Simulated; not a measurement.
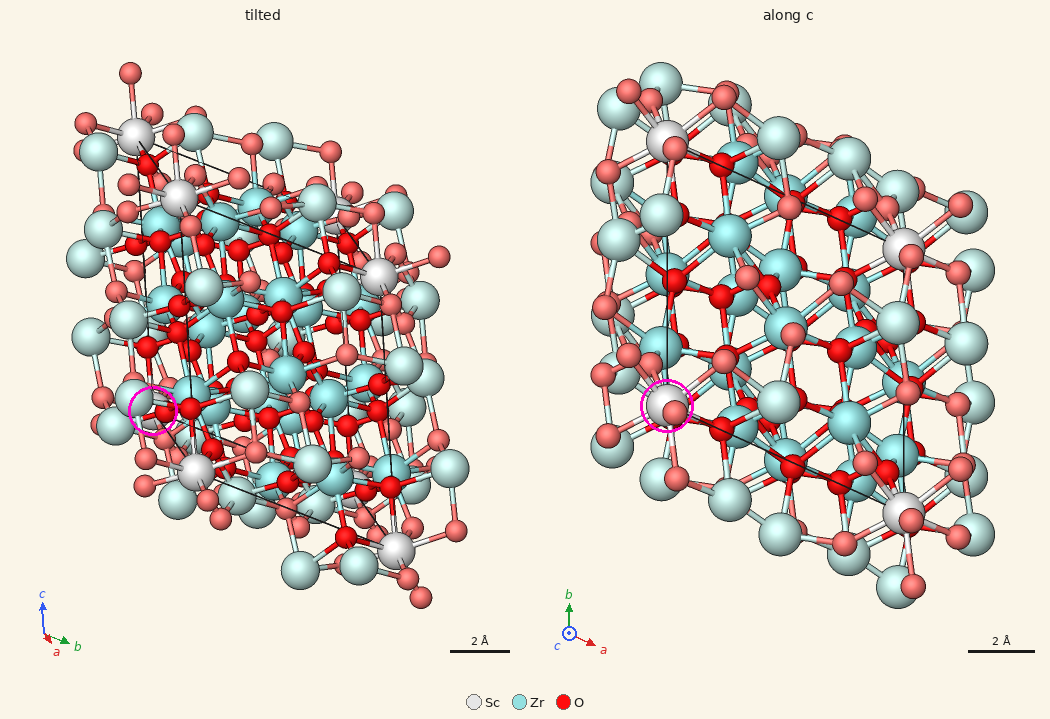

Shown here is a ball-and-stick view of the crystal, taken slightly off an axis and along the c axis. The edges of the cell (the run's own, in a reduced setting) are marked. Neighbours across the faces are drawn wherever a bond reaches them, in fainter colours.

Edges and angles: a = 8.55 Å, b = 8.55 Å, c = 9.51 Å, α = 108.19°, β = 110.81°, γ = 104.91°.

Bond cut-offs: O–Sc up to 3.07 Å, O–Zr up to 2.64 Å (cut-off distances).

The composition is Zr15ScO32.

### What is Zr bonded to?

Seven O at about 2.0 to 2.3 Å. Some metal-metal contacts may not be counted.

### How do the bonded atoms link up through the crystal?

The bonds build a three-dimensional framework.

The initial geometry was a measured structure from the Crystallography Open Database, repeated into a supercell with a point defect put in. The atoms were relaxed in a fixed cell with DFT, PBE, plane-wave PAW, scalar-relativistic, frozen cores.

Timing: the run behind this (48 atoms in its input) needed 3.5 min of wall time on 4 threads of Intel Xeon 6975P-C (Granite Rapids), with a peak memory of 4.5 GiB. The host was shared, and the program was a development build.
